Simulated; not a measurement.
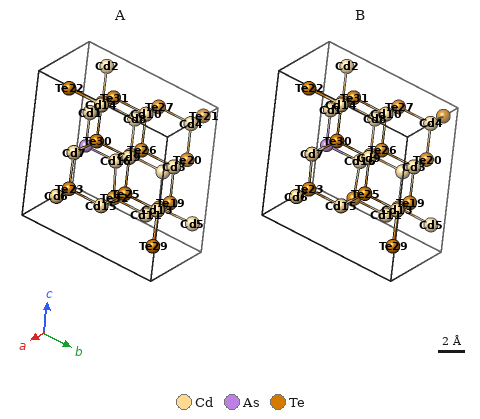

Two geometries of a defect cell of composition Cd₁₆Te₁₅As, drawn at one scale. One is the start of a relaxation, the other its converged end. A ball-and-stick model of the cell of the calculation (origin shifted), seen slightly off an axis.

Theory: DFT PBE, scalar-relativistic, plane waves, PAW. Settings: plane-wave cutoff 420 eV; k-point mesh 2 × 2 × 2; occupations gaussian; smearing width 0.01 eV; mesh shifted by (0.5, 0.5, 0.5); collinear spin; atoms relaxed in a fixed cell; force threshold 0.025 eV/Å; at most 45 steps.

Q: Which geometry has the lower energy?

A: Structure A is the relaxed one. Case: As on a Te site (c), charge +0, atoms relaxed at the host's cell. A Cd atom moves most: 0.33 Å roughly along [0 −3 −1]. Largest moves by element: Cd 0.33 Å, As 0.13 Å, Te 0.05 Å. The cell stays as it was. Some distances before and after: As–Cd 3.017 → 2.661 Å, As–Cd 2.938 → 2.659 Å, Cd–Te 2.732 → 2.913 Å, As–Cd 2.826 → 2.654 Å. Bond angles that change, for instance: Te–Cd–Te 115.3° → 105.6°, As–Cd–Te 103.7° → 112.9°, As–Cd–Te 105.1° → 112.6°. After 3 accepted moves (4 points after the start) the energy has fallen by 0.495 eV per cell of the calculation. The largest force component goes from 0.94 to 0.025 eV/Å. 1 step only repeated the SCF at the same geometry.

Timing: the PBE relaxation behind this (32 atoms in its input) took 20 min of wall time on 4 threads of Intel Xeon at 2.7 GHz, with a peak memory of 7.2 GiB. Command: `dft run input.yaml --threads 4 --pin off --max-ram 8192MiB --backend cpu --events-out ev --progress --plain --runs-dir out`. The machine was shared with other jobs. The program was a development build.
